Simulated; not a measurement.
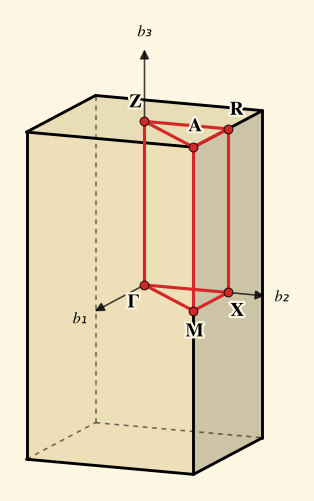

Crystal: WO2, the end point of a relaxation with DFT PBEsol, scalar-relativistic, plane waves, PAW. The figure shows the first Brillouin zone with its special points and a band path. Symmetry computed with spglib at a tolerance of 0.002 Å; standard conventional cell.

Labels and path follow the convention of Hinuma et al. (2017), as computed by seekpath; the arrows show the directions of the reciprocal primitive vectors b₁, b₂, b₃.

> What lattice type do the shape and the labels point to?

A primitive tetragonal lattice (tP; extended symbol tP1). The zone is a parallelepiped in its combinatorial type: 6 faces (6 with 4 edges), 12 edges, 8 vertices.

> Write the standard path through the labelled points.

Γ–X–M–Γ–Z–R–A–Z | X–R | M–A

Cost: the PBEsol cell relaxation behind this (6 atoms in its input) needed 2.2 min of wall time on one thread of Arm Neoverse V1. The host was shared with other jobs. The program was a development build.
